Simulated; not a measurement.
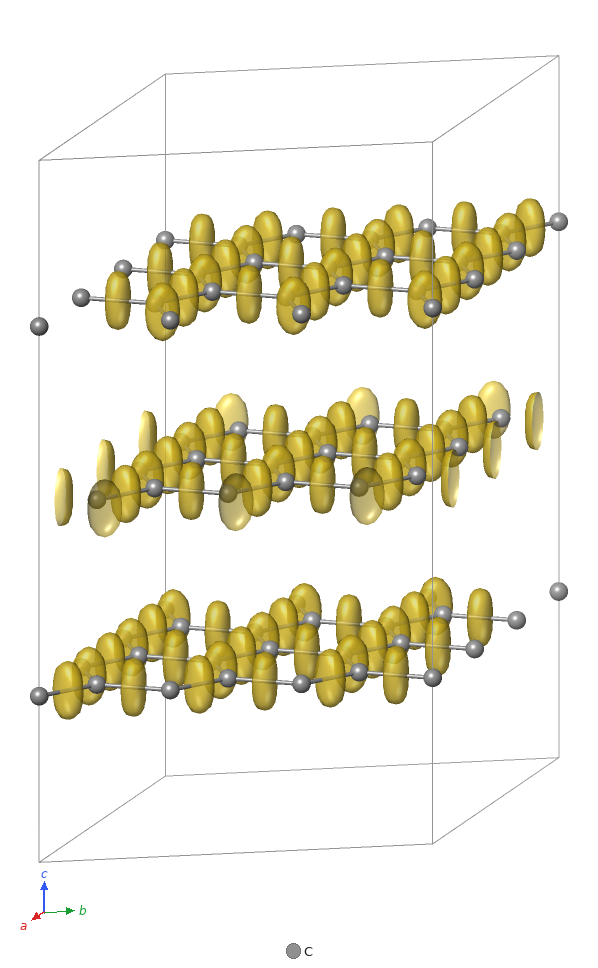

The picture shows: C (slab). Isosurface of the electron localisation function at 0.85 (yellow), seen slightly off an axis. Only the valence region is drawn (cores and ρ < 0.01 e/Å³ removed). Sticks mark near contacts.

Level of theory: DFT PBEsol, scalar-relativistic, plane waves, PAW.

In a PAW calculation such maps are meaningful between the atoms, not at the nuclei.

> What do the ELF domains correspond to?

The ELF exceeds this value in nine regions between bonded C–C atoms (shared pairs), counted in one cell of 6 atoms. Counts are for one cell; the picture repeats the cell along the surface. Profiles from the grid: C–C (1.45 Å): the ELF peaks at about 0.95 between the atoms (localised, covalent bonding).

Timing: the PBEsol relaxation behind this (6 atoms in its input) took 69 s (wall time) on one thread of Intel Xeon at 2.7 GHz, with a peak memory of 0.35 GiB. The host was shared with other jobs. The program was a development build.
